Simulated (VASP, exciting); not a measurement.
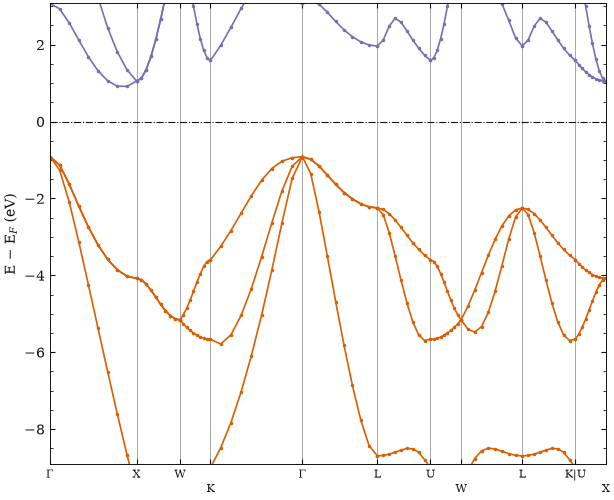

Band structure. Energies are counted from the Fermi level, put mid-gap where there is a gap.

### Which of these calculations gave it?
A. bcc Ta, space group Im-3m, 1 atom in the primitive cell (cubic a = 3.303 Å); LDA+SOC
B. diamond-type Si, space group Fd-3m (No. 227), 2 atoms in the primitive cell (cubic a = 5.444 Å); PBE0
C. rocksalt MnS, space group Fm-3m (No. 225), 2 atoms in the primitive cell (cubic a = 5.209 Å); LDA
D. zincblende BeS, space group F-43m (No. 216), 2 atoms in the primitive cell (cubic a = 4.850 Å); PBE0

B. A semiconductor. The gap along this path is 1.83 eV and indirect, from the valence-band top at Γ to the conduction-band bottom between Γ and X; the smallest direct gap is 3.99 eV, at Γ. Three bands meet at the valence-band top at Γ: it is triply degenerate (spin aside). The direct gaps are 5.18 eV at U, 5.13 eV at X and 5.18 eV at K. A face-centred cubic lattice: the path Γ–X–W–K–Γ–L–U–W–L–K|U–X runs through the special points of its Brillouin zone.

Level of theory: PBE0, VASP PAW PBE potentials, release 64 (Si), no spin polarisation, no spin-orbit coupling, 6×6×6 k mesh, 520 eV cutoff, Gaussian smearing of 0.02 eV; code VASP 6.6.1.

The PAW data sets were made with another functional. The k mesh is thin for exact exchange.
